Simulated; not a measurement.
# Geometry relaxation of Zn₃CdS₄ (part 1 of 2)

System: Zn₃CdS₄ (P-43m, 8 atoms in the cell).
Method: DFT, r2SCAN+rVV10, plane waves, PAW, no spin polarisation.

The structure derives from a Materials Project entry. The geometry comes from this level: PBEsol. Figures and captions count atoms from 1; the log counts them from 0 in places.

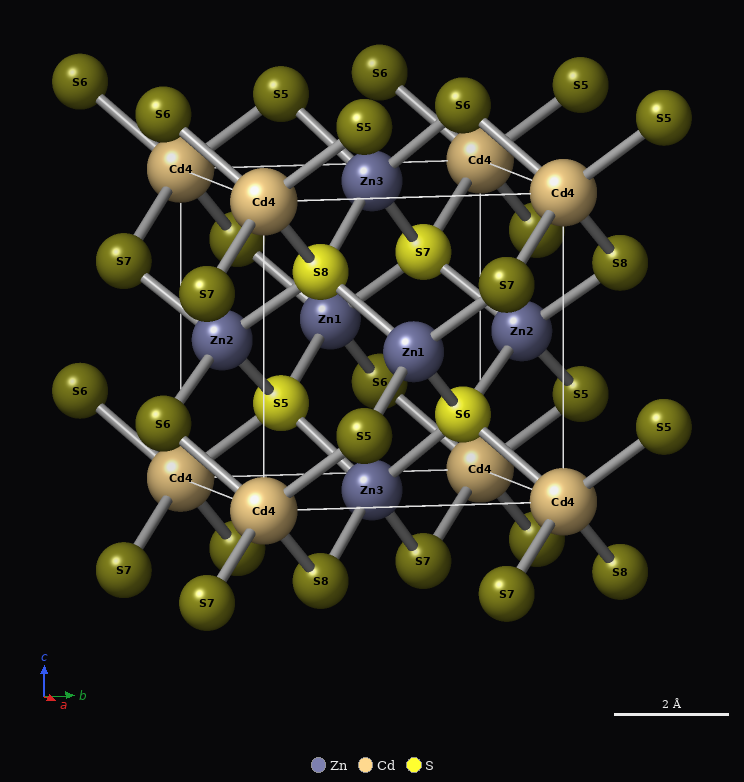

Figure 1. The structure as given in the input (ball-and-stick view of the cell of the calculation, seen slightly off an axis; neighbours outside the cell are drawn fainter; atoms are numbered from 1 in the order of the input).

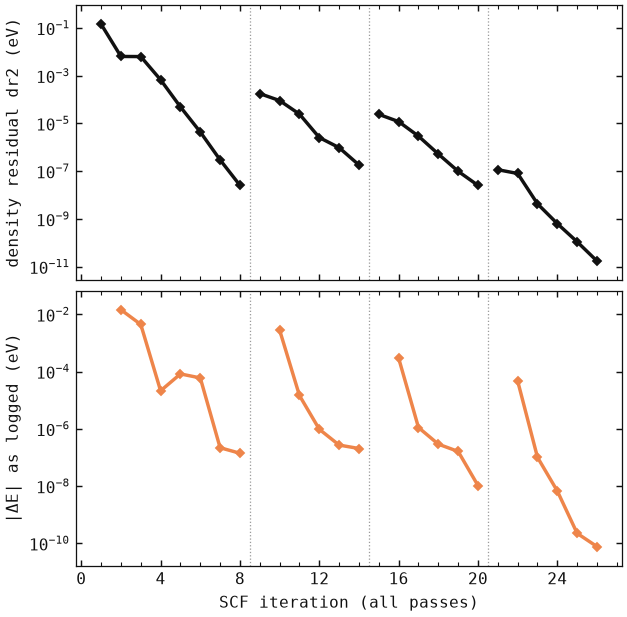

Figure 2. Convergence of the self-consistent field: density residual dr2 and size of the energy change against the SCF iteration. The dotted lines part the SCF passes of the relaxation: geometry steps, rejected trials and re-solves on a re-selected basis. The passes take 8, 6, 6 and 6 iterations.

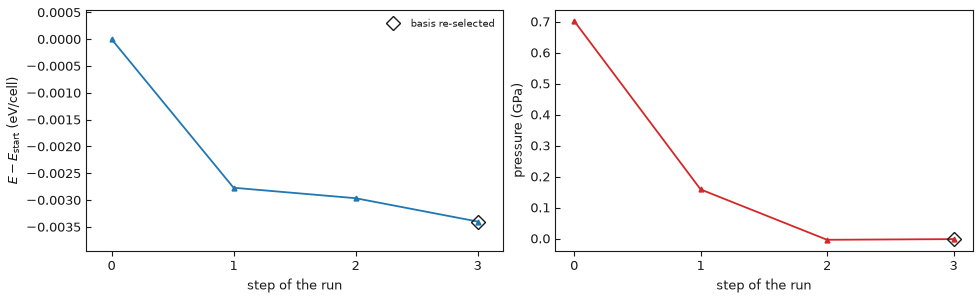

Figure 3. Progress of the relaxation, step by step (the first geometry is step 0 here and step 1 in the log). After 2 geometry steps the energy has fallen by 3.0 meV per cell of the calculation. Largest force component: 0.02 eV/Å at the start, 0.0013 eV/Å at the end. The pressure goes from 0.70 to 0.00 GPa. No atom moves by more than 0.005 Å relative to the cell. A last SCF at the same geometry on a re-selected plane-wave basis shifts the energy by −0.4 meV per cell of the calculation.

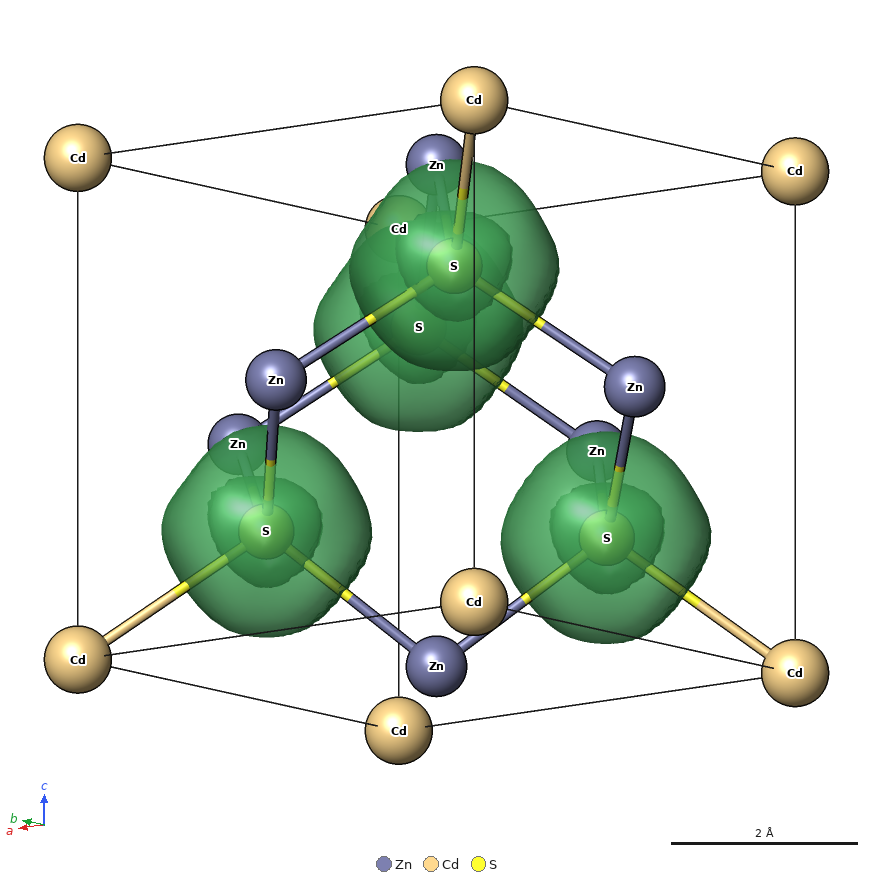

Figure 4. Isosurface of the electron localisation function at 0.75 (green), seen at an oblique angle. Core shells and regions of very low density are left out. Sticks mark near contacts. The outline is the cell set on symmetry axes. Values along some short contacts: Zn–S (2.34 Å): the ELF is about 0.60 at the midpoint. Cd–S (2.50 Å): the ELF is about 0.35 at the midpoint. The fields are those of the smooth PAW valence density.

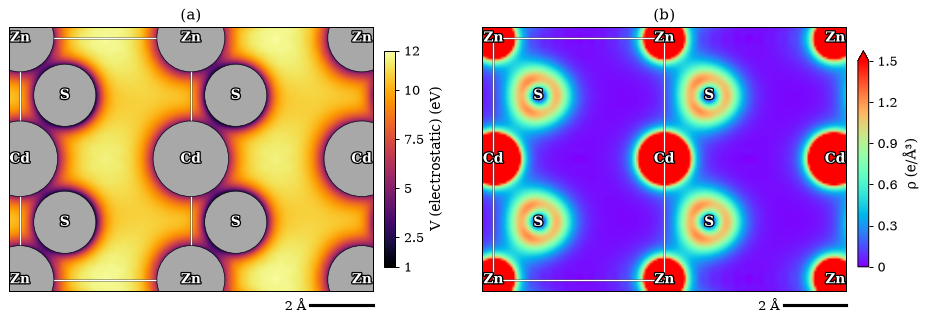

Figure 5. (a) electrostatic potential (local pseudopotential plus Hartree) felt by an electron; (b) valence electron density on the (11̄0) plane of the conventional cell. Grey discs, where drawn, cover atomic cores. The section cuts through Zn, Cd and S sites. Zn–S (2.34 Å): ρ is about 0.51 e/Å³ halfway. Cd–S (2.50 Å): ρ at the midpoint is about 0.45 e/Å³. The density dies away to nearly zero in the voids. Outside the cores the potential energy rises away from the atoms and is highest about 2.2 Å from the nearest atoms; outside the discs it spans about 10 eV, and its zero is arbitrary.

The input and output of the run follow.

### The input
```yaml
crystal:
  lattice:
    - [5.4720007214, 0.0, 0.0]
    - [0.0, 5.4720007214, 0.0]
    - [0.0, 0.0, 5.4720007214]
  atoms:
    - { symbol: Zn, position: [0.0, 0.5, 0.5] }
    - { symbol: Zn, position: [0.5, 0.0, 0.5] }
    - { symbol: Zn, position: [0.5, 0.5, 0.0] }
    - { symbol: Cd, position: [0.0, 0.0, 0.0] }
    - { symbol: S, position: [0.2624047305, 0.2624047305, 0.2624047305] }
    - { symbol: S, position: [0.7375952695, 0.7375952695, 0.2624047305] }
    - { symbol: S, position: [0.2624047305, 0.7375952695, 0.7375952695] }
    - { symbol: S, position: [0.7375952695, 0.2624047305, 0.7375952695] }
kpoints:
  mp_grid: { grid: [4, 4, 4] }
hamiltonian:
  xc: r2scan
  dispersion: rvv10
scf:
  occupations: { method: fermi_dirac, width: 0.03 }
relax:
  f_tol: 0.01
  cell: {}
  max_steps: 120
output:
  write_density: true
  write_potential: true
  elf: true
  volumetric_format: npy
```

Launch command:
```bash
dft run input.yaml --threads 4 --pin off --max-ram 4608MiB --backend cpu --events-out ev --progress --plain --runs-dir out
```

### What the program printed
```
Engine: dft, aarch64-unknown-linux-gnu
Pseudopotentials: kind: paw
Pseudopotential: Zn, paw, valence charge 12, recommended cutoff 500 eV (meta_gga), Zn.paw
Pseudopotential: Cd, paw, valence charge 20, recommended cutoff 500 eV (meta_gga), Cd.paw
Pseudopotential: S, paw, valence charge 6, recommended cutoff 500 eV (meta_gga), S.paw
Functional definition: r2SCAN+rVV10
  parameter k0 = 0.174
  parameter k1 = 0.065
  parameter a1 = 4.9479
  exchange = r2scan_x(k0 = k0, k1 = k1, a1 = a1)
  correlation = r2scan_c + rvv10(11.95, 0.0093)
Crystal: 8 atoms, lattice volume = 163.847 Å³
Basis set: ecut = 500 eV, 4139 PW (Γ), exchange–correlation on 180×180×180 points (64 copies of the dense FFT grid, shifted against one another)
Bands: 48, of which v1, the nominal top of the filled ones, is band 40 counted from 1 (39 counted from 0)
Symmetry: 24 space group operations
Space group: P-43m (ITA 215), of the structure as read, at distance tolerance 5.5e-5 Å
k-points: 10 of 64 (time reversal used)
Non-local potential: Zn, projectors of the file, l = 0: 2, l = 1: 2, l = 2: 3, l = 3: 1
Non-local potential: Cd, projectors of the file, l = 0: 3, l = 1: 2, l = 2: 2, l = 3: 1
Non-local potential: S, projectors of the file, l = 0: 2, l = 1: 2, l = 2: 2
PAW form: soft (Blöchl's): semilocal exchange-correlation on the pseudo side does not see the compensation charge
rVV10 density: all electrons in the spheres
PAW frozen core: Zn, regenerated for the run's functional (the file was generated under x = pbe(κ = 0.804, μ = 0.2195149727645171), c = pbe(β = 0.06672455060314922))
PAW frozen core: Cd, regenerated for the run's functional (the file was generated under x = pbe(κ = 0.804, μ = 0.2195149727645171), c = pbe(β = 0.06672455060314922))
PAW frozen core: S, regenerated for the run's functional (the file was generated under x = pbe(κ = 0.804, μ = 0.2195149727645171), c = pbe(β = 0.06672455060314922))
PAW one-centre angular grid: Zn, 590 points (default); XC on 261 of its mesh's 2673 points in the sphere
PAW one-centre angular grid: Cd, 590 points (default); XC on 160 Gauss nodes
PAW one-centre angular grid: S, 302 points (default); XC on 160 Gauss nodes
Initial density: superposition of atomic densities (neutral atoms: chi_scale 0, normalization atom), corrected by the library's trained network
Initial wavefunctions: pseudopotential atomic-orbital guess
Functional: x = r2scan, c = r2scan + rvv10(b = 11.95, C = 0.0093); τ floored in thin density (d = 2e-4 eV/Å³)
SCF iter   1: F=—  HF=-21868.268570 eV  |F-HF|=—  |Δ(HF+E_count)|=         —  Δρ=1.30e-2  dr2=1.44e-1  dr2_τ=3.56e-2  ethr=1.77e-3  ⟨swp⟩=8.4  Hψ=1993  notcnv=0
preconditioner: auto → Resta (q_TF=auto, 2.421 Å⁻¹)  ε∞=5.6  [insulator: Δε(μ)=2.294 eV  Ē_g=11.465 eV  σ=0.030 eV  W_gap=1.00  n_scr=32 (ndim 8)  ℏωp=24.6 eV  f_vac=0.044  D(μ)=0.00/eV (n_scr^D=0)  ε∞_Penn≈5.6]
SCF iter   2: F=—  HF=-21868.283065 eV  |F-HF|=—  |Δ(HF+E_count)|=   1.45e-2  Δρ=2.65e-3  dr2=6.41e-3  dr2_τ=1.17e-3  ethr=1.80e-4  ⟨swp⟩=3.0  Hψ=928  notcnv=0  defer=30
SCF iter   3: F=—  HF=-21868.278610 eV  |F-HF|=—  |Δ(HF+E_count)|=   4.45e-3  Δρ=2.95e-3  dr2=6.34e-3  dr2_τ=2.11e-4  ethr=8.01e-6  ⟨swp⟩=2.0  Hψ=848  notcnv=0  defer=30
SCF iter   4: F=—  HF=-21868.278631 eV  |F-HF|=—  |Δ(HF+E_count)|=   2.13e-5  Δρ=8.68e-4  dr2=6.74e-4  dr2_τ=3.03e-5  ethr=7.93e-6  ⟨swp⟩=1.2  Hψ=488  notcnv=0  defer=30
SCF iter   5: F=—  HF=-21868.278714 eV  |F-HF|=—  |Δ(HF+E_count)|=   8.29e-5  Δρ=1.90e-4  dr2=4.94e-5  dr2_τ=2.43e-6  ethr=8.42e-7  ⟨swp⟩=2.7  Hψ=874  notcnv=0  defer=30
SCF iter   6: F=—  HF=-21868.278654 eV  |F-HF|=—  |Δ(HF+E_count)|=   6.01e-5  Δρ=5.49e-5  dr2=4.41e-6  dr2_τ=1.02e-7  ethr=6.18e-8  ⟨swp⟩=2.0  Hψ=686  notcnv=0  defer=30
SCF iter   7: F=—  HF=-21868.278654 eV  |F-HF|=—  |Δ(HF+E_count)|=   2.18e-7  Δρ=1.38e-5  dr2=2.99e-7  dr2_τ=9.77e-9  ethr=5.51e-9  ⟨swp⟩=2.5  Hψ=816  notcnv=0  defer=30
SCF iter   8: F=-21868.278655 eV  HF=-21868.278655 eV  |F-HF|=5.05e-9  |Δ(HF+E_count)|=   1.40e-7  Δρ=3.96e-6  dr2=2.57e-8  dr2_τ=7.49e-10  ethr=1.25e-10  ⟨swp⟩=8.1  Hψ=3158  notcnv=0
SCF 1 converged in 8 iterations: F = -21868.278655 eV  dr2 = 2.57e-8
  greatest PAW one-centre occupation: 1.001 electrons in one spin orbital (limit 2), on the Cd atom at site 3 (counted from 0), in its partial waves of l = 1
relax step   1: F+E_penalty+E_count = -21868.27865463 eV  Δ(F+E_penalty+E_count) = +0.000e0 eV  max|allowed force component| = 2.010e-2 eV/Å  Δτ_max = 0.0000 Å  P = +0.702 GPa  Ω = 163.847 Å³  (8 SCF iters, dr2 threshold 1.00e-7 eV, accepted)
Crystal: 8 atoms, lattice volume = 164.962 Å³
rVV10 density: all electrons in the spheres
Initial density: handed on by an earlier stage of this run
Initial wavefunctions: those handed on with the density
iter 1 solved again at ethr=3.01e-7 eV; its pass at ethr=3.10e-3 eV (dr2=2.41e-4 eV) is discarded
SCF iter   1: F=—  HF=-21868.278622 eV  |F-HF|=—  |Δ(HF+E_count)|=         —  Δρ=3.91e-4  dr2=1.78e-4  dr2_τ=1.86e-3  ethr=3.01e-7  ⟨swp⟩=3.0  Hψ=2324  notcnv=0
preconditioner: auto → Resta (q_TF=auto, 2.418 Å⁻¹)  ε∞=5.7  [insulator: Δε(μ)=2.303 eV  Ē_g=11.293 eV  σ=0.030 eV  W_gap=1.00  n_scr=32 (ndim 8)  ℏωp=24.5 eV  f_vac=0.040  D(μ)=0.00/eV (n_scr^D=0)  ε∞_Penn≈5.7]
SCF iter   2: F=—  HF=-21868.281442 eV  |F-HF|=—  |Δ(HF+E_count)|=   2.82e-3  Δρ=2.00e-4  dr2=9.11e-5  dr2_τ=3.26e-6  ethr=2.23e-7  ⟨swp⟩=2.0  Hψ=900  notcnv=0
SCF iter   3: F=—  HF=-21868.281427 eV  |F-HF|=—  |Δ(HF+E_count)|=   1.46e-5  Δρ=1.05e-4  dr2=2.47e-5  dr2_τ=3.16e-7  ethr=1.14e-7  ⟨swp⟩=2.2  Hψ=840  notcnv=0
SCF iter   4: F=—  HF=-21868.281426 eV  |F-HF|=—  |Δ(HF+E_count)|=   9.64e-7  Δρ=3.63e-5  dr2=2.58e-6  dr2_τ=9.81e-8  ethr=3.09e-8  ⟨swp⟩=2.0  Hψ=838  notcnv=0
SCF iter   5: F=—  HF=-21868.281426 eV  |F-HF|=—  |Δ(HF+E_count)|=   2.70e-7  Δρ=3.01e-5  dr2=9.73e-7  dr2_τ=1.30e-8  ethr=1.00e-9  ⟨swp⟩=9.0  Hψ=3894  notcnv=0
SCF iter   6: F=-21868.281425 eV  HF=-21868.281426 eV  |F-HF|=6.47e-8  |Δ(HF+E_count)|=   2.05e-7  Δρ=1.08e-5  dr2=1.83e-7  dr2_τ=2.62e-9  ethr=1.00e-9  ⟨swp⟩=8.3  Hψ=3407  notcnv=0
SCF 2 converged in 6 iterations: F = -21868.281425 eV  dr2 = 1.83e-7
  Residual-converged pass: ⟨swp⟩=1.0  Hψ=520  notcnv=0  max |occ|·‖R‖ = 7.0e-9 eV (tolerance 1.0e-8 eV)  dr2=1.83e-7  dr2_τ=2.62e-9  dr2_onsite=2.13e-8  max |Δocc| = 5.4e-29
relax step   2: F+E_penalty+E_count = -21868.28142549 eV  Δ(F+E_penalty+E_count) = -2.771e-3 eV  max|allowed force component| = 1.508e-2 eV/Å  Δτ_max = 0.0043 Å  P = +0.158 GPa  Ω = 164.962 Å³  energy of the carried Pulay correction = -2.842e-4 eV  (6 SCF iters, dr2 threshold 8.00e-7 eV, accepted)
Crystal: 8 atoms, lattice volume = 165.325 Å³
Basis set: ecut = 500 eV, 4169 PW (Γ), exchange–correlation on 180×180×180 points (64 copies of the dense FFT grid, shifted against one another)
rVV10 density: all electrons in the spheres
iter 1 solved again at ethr=5.84e-8 eV; its pass at ethr=3.10e-3 eV (dr2=4.67e-5 eV) is discarded
SCF iter   1: F=—  HF=-21868.281325 eV  |F-HF|=—  |Δ(HF+E_count)|=         —  Δρ=1.59e-4  dr2=2.41e-5  dr2_τ=2.32e-4  ethr=5.84e-8  ⟨swp⟩=2.7  Hψ=2185  notcnv=0
preconditioner: auto → Resta (q_TF=auto, 2.417 Å⁻¹)  ε∞=5.7  [insulator: Δε(μ)=2.293 eV  Ē_g=11.286 eV  σ=0.030 eV  W_gap=1.00  n_scr=32 (ndim 8)  ℏωp=24.5 eV  f_vac=0.039  D(μ)=0.00/eV (n_scr^D=0)  ε∞_Penn≈5.7]
SCF iter   2: F=—  HF=-21868.281621 eV  |F-HF|=—  |Δ(HF+E_count)|=   2.96e-4  Δρ=8.32e-5  dr2=1.20e-5  dr2_τ=3.18e-7  ethr=3.01e-8  ⟨swp⟩=2.0  Hψ=880  notcnv=0
SCF iter   3: F=—  HF=-21868.281620 eV  |F-HF|=—  |Δ(HF+E_count)|=   1.11e-6  Δρ=4.37e-5  dr2=2.95e-6  dr2_τ=6.69e-8  ethr=1.51e-8  ⟨swp⟩=2.3  Hψ=875  notcnv=0
SCF iter   4: F=—  HF=-21868.281621 eV  |F-HF|=—  |Δ(HF+E_count)|=   2.91e-7  Δρ=1.75e-5  dr2=5.27e-7  dr2_τ=2.09e-8  ethr=3.69e-9  ⟨swp⟩=2.0  Hψ=827  notcnv=0
SCF iter   5: F=—  HF=-21868.281621 eV  |F-HF|=—  |Δ(HF+E_count)|=   1.62e-7  Δρ=8.85e-6  dr2=9.96e-8  dr2_τ=2.21e-9  ethr=6.59e-10  ⟨swp⟩=2.0  Hψ=750  notcnv=0
SCF iter   6: F=-21868.281620 eV  HF=-21868.281621 eV  |F-HF|=9.73e-9  |Δ(HF+E_count)|=   1.04e-8  Δρ=4.05e-6  dr2=2.56e-8  dr2_τ=4.19e-10  ethr=7.85e-11  ⟨swp⟩=7.8  Hψ=3025  notcnv=0
SCF 3 converged in 6 iterations: F = -21868.281620 eV  dr2 = 2.56e-8
relax step   3: F+E_penalty+E_count = -21868.28162050 eV  Δ(F+E_penalty+E_count) = -1.950e-4 eV  max|allowed force component| = 1.265e-3 eV/Å  Δτ_max = 0.0023 Å  P = -0.004 GPa  Ω = 165.325 Å³  energy of the carried Pulay correction = -3.763e-4 eV  (6 SCF iters, dr2 threshold 6.28e-8 eV, accepted)
rVV10 density: all electrons in the spheres
Initial wavefunctions: pseudopotential atomic-orbital guess (no wavefunctions were taken with the density)
iter 1 solved again at ethr=1.68e-7 eV; its pass at ethr=3.10e-3 eV (dr2=1.35e-4 eV) is discarded
```

Timing: the r2SCAN+rVV10 relaxation behind this (8 atoms in its input) took 25 s (wall time) on 4 threads of Arm Neoverse V1, with a peak memory of 0.88 GiB. The host was shared, so the time is rough. The program was a development build.
